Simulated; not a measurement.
# Calculations on TaSe2

**1. Relaxation**

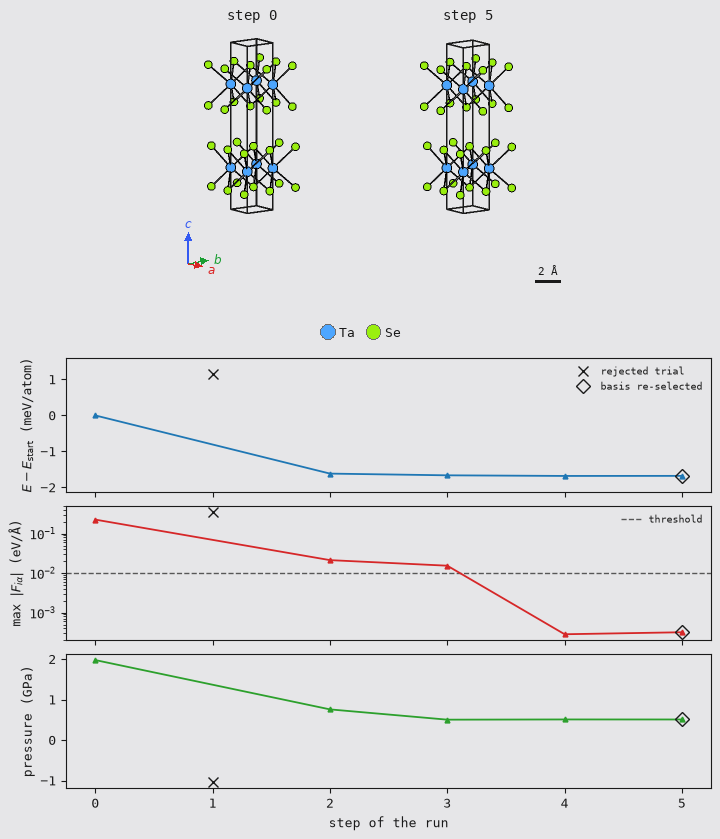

First and last geometry of a relaxation of solid TaSe2 (built on the TaSe2-type type), with the history of the run. Style: ball-and-stick. Shown: the cell of the calculation, slightly off an axis.

Case: volume × 0.945.

Theory: DFT PBE, scalar-relativistic, plane waves, PAW. Set-up: plane-wave cutoff 420 eV; k-point mesh 10 × 10 × 2; occupations gaussian; smearing width 0.05 eV; collinear spin; cell relaxed at fixed volume; force threshold 0.01 eV/Å; at most 40 steps.

> What do the curves and the structures tell?

It converged. The largest moves relative to the cell, 0.024 Å, are those of Se atoms. Ta stays in place. The drawn cell changes at constant volume: a = b 3.448 → 3.463 Å (+0.4 %), c 13.659 → 13.540 Å (−0.9 %). Among the contacts that change: Se–Ta 2.597 → 2.610 Å. The space group stays P6_3/mmc (No. 194). The energy falls by 1.7 meV per atom in 3 accepted moves (5 points after the start). Largest force component: 0.23 eV/Å at the start, 0.00032 eV/Å at the end. Pressure: 1.98 GPa at the start and 0.51 GPa at the end. The line search rejected the trial step at point 1 of the run, counted from 0. The SCF was repeated once at an unchanged geometry on a basis and grid sized afresh for the cell, which shifted the energy by less than 0.05 meV per atom at most.

Limits of the set-up: without a dispersion correction the spacing of layers or molecules that only dispersion holds together is unreliable.

**2. Relaxation**

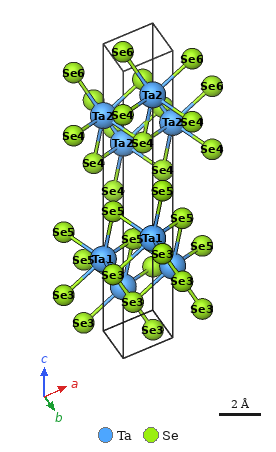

This is the input geometry for a relaxation of crystalline TaSe₂ (built on the TaSe2-type type). A ball-and-stick model of the cell of the calculation, seen from a free direction.

Case: volume × 1.100.

Theory: DFT PBE, scalar-relativistic, plane waves, PAW.

The input:
```yaml
crystal:
  lattice:
    - [3.5035573934, 0.0, 0.0]
    - [-1.7517786967, 3.0341697063, 0.0]
    - [0.0, 0.0, 15.3962201774]
  atoms:
    - { symbol: Ta, position: [0.0, 0.0, 0.25], spin: -0.07 }
    - { symbol: Ta, position: [0.0, 0.0, 0.75], spin: -0.07 }
    - { symbol: Se, position: [0.3333333333, 0.6666666667, 0.1400940901] }
    - { symbol: Se, position: [0.6666666667, 0.3333333333, 0.6400940901] }
    - { symbol: Se, position: [0.3333333333, 0.6666666667, 0.3599059099] }
    - { symbol: Se, position: [0.6666666667, 0.3333333333, 0.8599059099] }
basis:
  ecutwfc: 420
  ecutrho_ratio: 4
kpoints:
  mp_grid: { grid: [10, 10, 2] }
hamiltonian:
  xc: pbe
scf:
  occupations: { method: gaussian, width: 0.05 }
output:
  forces: true
  stress: true
  eigenvalues: true
  populations: true
magnetization:
  spin_polarized: true
relax:
  f_tol: 0.01
  max_steps: 40
  cell: { stress_tol: 0.1, fix: [volume] }
```

Launched with:
```bash
dft run input.yaml --threads 4 --pin off --max-ram 7168MiB --backend cpu --events-out ev --progress --plain --runs-dir out
```

Q: What does the optimiser find from here?

A: The largest moves relative to the cell, 0.047 Å, are those of Se3, Se4, Se5 and Se6. Se3 goes along +c. Ta stays in place. The drawn cell changes at constant volume: a = b 3.504 → 3.472 Å (−0.9 %), c 15.396 → 15.677 Å (+1.8 %). Among the contacts that change: Ta1–Se3 2.637 → 2.613 Å. The space group stays P6_3/mmc (No. 194). Over 2 accepted moves (4 points after the start) the energy falls by 5.3 meV per atom. The largest force component goes from 0.38 to 0.0014 eV/Å. Pressure: −2.40 GPa at the start and −0.06 GPa at the end. The line search rejected the trial step at point 1 of the run, counted from 0. At 1 point the geometry stayed and the basis and grid were re-selected for the new cell (energy shift of less than 0.05 meV per atom at most each time).

The end point in the same view:

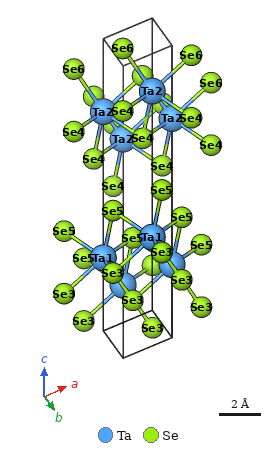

Limits of the set-up: without a dispersion correction the spacing of layers or molecules that only dispersion holds together is unreliable.

**3. Distortion**

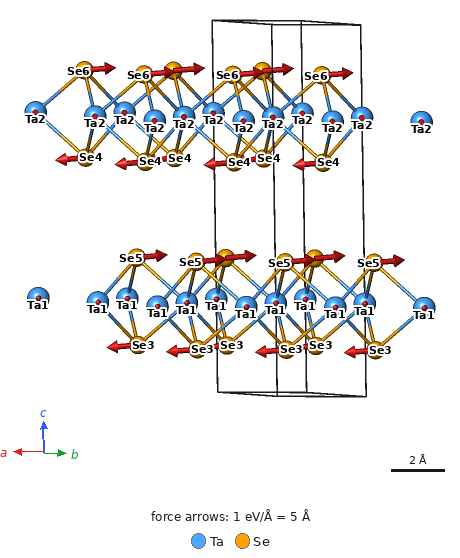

A changed version of crystalline TaSe$_{2}$ (built on the TaSe2-type type), with the computed forces as red arrows. Besides, the cell is strained by +1.5 % roughly along [3 0 1], −1.5 % roughly along [3 0 −1], none along the third axis (volume 0.0 %). The picture is a ball-and-stick view of the cell of the calculation, repeated 3 × 2 × 1 with one cell outlined, seen from a free direction.

The calculation used an electronic-structure code, DFT PBE, scalar-relativistic, plane waves, PAW. (plane-wave cutoff 420 eV; k-point mesh 10 × 10 × 2; occupations gaussian; smearing width 0.05 eV; collinear spin)

**Where do the forces point?**

The atoms keep their fractional coordinates. No relaxation follows. It costs 4.1 meV per atom. The pressure goes from 0.0 to 0.1 GPa. The principal stresses (compression positive) are 1.9 GPa roughly along [3 0 −1], 0.1 GPa along [1 2 0], −1.7 GPa roughly along [3 0 1]. The largest forces, 0.25 eV/Å, act on Se3, Se4, Se5 and Se6; on Se3 it points roughly along +a. The absolute magnetisation per cell goes from 0.27 to 0.26 μB (net moment 0.26 and 0.25 μB). Some distances before and after: Se–Ta 2.613 → 2.579 to 2.646 Å. The space group (tolerance 0.01 Å) goes from P6_3/mmc (No. 194) to C2/c (No. 15).

Limits of the set-up: without a dispersion correction the spacing of layers or molecules that only dispersion holds together is unreliable.

Wall-clock times with 6 atoms in the input: PBE cell relaxation, 20 s; PBE single point, 31 s; PBE fixed-volume relaxation (2 runs), 69 to 80 s each. They ran on 4 threads of Intel Xeon Platinum 8259CL (Skylake/Cascade Lake). Each time covers all that its run computed. The hosts were shared with other jobs. The program was a development build.
